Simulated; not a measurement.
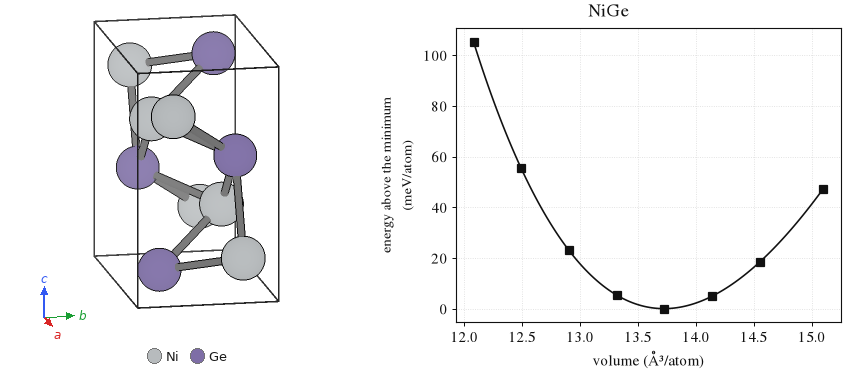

The figure shows the energy above the minimum against volume for NiGe, space group Pnma (No. 62). The conventional cell is drawn beside the plot.

Structure:
```cif
data_structure
_symmetry_space_group_name_H-M 'P 1'
_symmetry_Int_Tables_number 1
_cell_length_a 5.3967
_cell_length_b 3.4809
_cell_length_c 5.8461
_cell_angle_alpha 90.000
_cell_angle_beta 90.000
_cell_angle_gamma 90.000
_cell_volume 109.82
loop_
_atom_site_label
_atom_site_type_symbol
_atom_site_fract_x
_atom_site_fract_y
_atom_site_fract_z
_atom_site_occupancy
Ni1 Ni 0.99428 0.75000 0.19018 1
Ni2 Ni 0.00572 0.25000 0.80982 1
Ni3 Ni 0.50572 0.25000 0.69018 1
Ni4 Ni 0.49428 0.75000 0.30982 1
Ge1 Ge 0.81033 0.75000 0.58743 1
Ge2 Ge 0.18967 0.25000 0.41257 1
Ge3 Ge 0.68967 0.25000 0.08743 1
Ge4 Ge 0.31033 0.75000 0.91257 1
```

How it was computed, with an electronic-structure code: third-order Birch-Murnaghan fit to density functional energies at scaled volumes of the given relaxed cell, shape and atoms relaxed at each volume (as far as symmetry leaves them free); energies count from the fitted minimum; plane waves with PAW datasets, Γ-centred k mesh. Level: PBE, no spin polarisation.

- wave cutoff: 420 eV
- k mesh: 8×10×6
- occupations: Gaussian
- smearing width: 0.1 eV

From this curve and the settings, what does the calculation give for the pressure at the same points?

The pressure falls from 23.20 GPa at volume 12.080 Å³/atom to −9.94 GPa at 15.100 Å³/atom, and changes sign near 13.73 Å³/atom.

```json
{"volume (Å³/atom)": "12.080", "pressure (GPa)": "23.20"}
{"volume (Å³/atom)": "12.492", "pressure (GPa)": "15.81"}
{"volume (Å³/atom)": "12.904", "pressure (GPa)": "9.58"}
{"volume (Å³/atom)": "13.316", "pressure (GPa)": "4.36"}
{"volume (Å³/atom)": "13.727", "pressure (GPa)": "-0.02"}
{"volume (Å³/atom)": "14.139", "pressure (GPa)": "-3.67"}
{"volume (Å³/atom)": "14.551", "pressure (GPa)": "-6.69"}
{"volume (Å³/atom)": "15.100", "pressure (GPa)": "-9.94"}
```

Note: no spin polarisation, a magnetic state may lie lower.

Wall time of the runs with 8 atoms in the input, where recorded: PBE fixed-volume relaxation (7 runs), 2.5 to 5.3 min each on 2 threads of Intel Xeon at 2.7 GHz; PBE cell relaxation, 3.5 min on 2 threads of Arm Neoverse V1. Launch command: `dft run input.yaml --threads 2 --pin off --max-ram 5120MiB --backend cpu --events-out ev --progress --plain --runs-dir out`. The times give a sense of scale, and aren't a controlled comparison. The hosts were shared, so the times are rough. The program was a development build.
